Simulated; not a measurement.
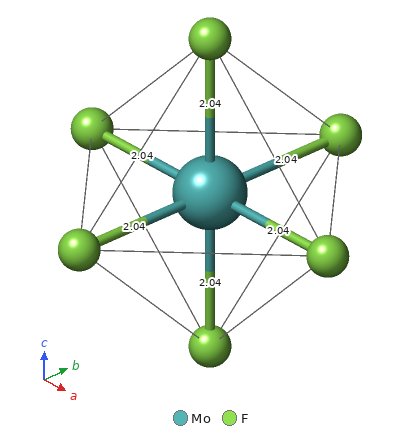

Coordination of Mo in MoF₃ (Pm-3m); bond lengths in Å. The shape measure S (0 to 100) is the computed least-squares distance from an ideal polyhedron; S = 0 means ideal. Origin: a calculation's input that goes back to an entry of the Crystallography Open Database (an earlier step may have relaxed or displaced it).

What geometry does the central atom have?

Answer. MoF6: an essentially ideal octahedron (coordination number 6, S = 0.00; next best trigonal prism, S = 16.7).

Does the central atom sit at the centroid of its ligands?

Answer. Yes, to within 0.01 Å; the site symmetry is m-3m.

Cost: the PBEsol single point behind this (4 atoms in its input) took 9.2 s of wall time on one thread (processor not recorded). The program was a development build.
